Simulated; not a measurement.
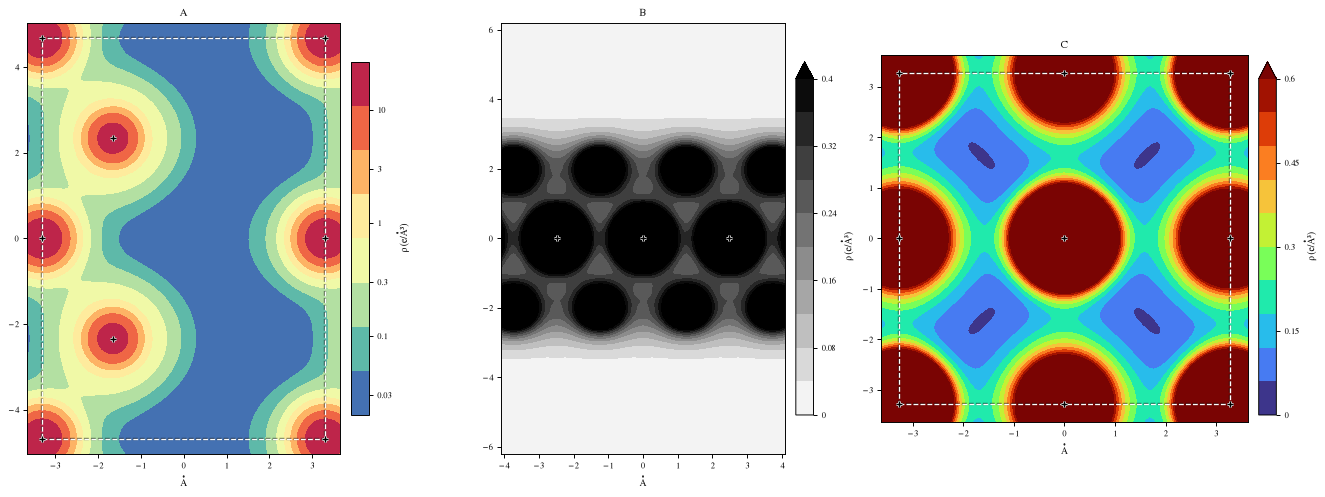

The valence charge density (pseudo) of 3 systems, each on a plane through atoms (crosses mark nuclei in the plane).

The calculation used DFT PBE, scalar-relativistic, plane waves, PAW.

System 1: Ni (slab), the (010) plane of the calculation cell, a cut from vacuum to vacuum. Spin-polarised.

```
CELL_PARAMETERS angstrom
2.48794 0.00000 0.00000
-1.24397 2.15462 0.00000
0.00000 0.00000 19.06279
ATOMIC_POSITIONS crystal
Ni 0.66667 0.33333 0.39517
Ni 0.33333 0.66667 0.50000
Ni 0.00000 0.00000 0.60483
```

System 2: LaSb, the (010) plane of the conventional cell. Space group Fm-3m.

```yaml
crystal:
  lattice:
    - [6.55099, 0.00000, 0.00000]
    - [0.00000, 6.55099, 0.00000]
    - [0.00000, 0.00000, 6.55099]
  atoms:
    - { symbol: La, position: [0.00000, 0.00000, 0.00000] }
    - { symbol: La, position: [0.50000, 0.50000, 0.00000] }
    - { symbol: La, position: [0.50000, 0.00000, 0.50000] }
    - { symbol: La, position: [0.00000, 0.50000, 0.50000] }
    - { symbol: Sb, position: [0.50000, 0.00000, 0.00000] }
    - { symbol: Sb, position: [0.00000, 0.50000, 0.00000] }
    - { symbol: Sb, position: [0.00000, 0.00000, 0.50000] }
    - { symbol: Sb, position: [0.50000, 0.50000, 0.50000] }
```

System 3: CdTe, the (110) plane of the conventional cell. Space group F-43m.

Match each panel to its system.

Panel A is system 3, CdTe: the plane holds Cd and Te. Cd–Te (2.87 Å): the density is about 0.32 e/Å³ at the midpoint. Panel B is system 1, Ni: the plane holds Ni. Ni–Ni (2.49 Å): ρ at the midpoint is about 0.33 e/Å³. Panel C is system 2, LaSb: the plane holds La and Sb. La–Sb (3.28 Å): ρ is about 0.19 e/Å³ halfway.

Wall times: PBE cell relaxation (2 atoms), 11 s on 2 threads; PBE single point (2 atoms), 15 s on one thread; PBE relaxation (3 atoms), 42 s on one thread. They ran on Intel Xeon 6975P-C (Granite Rapids). Launch command of the longest: `dft run input.yaml --threads 1 --pin off --max-ram 2560MiB --backend cpu --events-out ev --progress --plain --runs-dir out`. Each time covers all that its run computed. The hosts were shared, and the program was a development build.
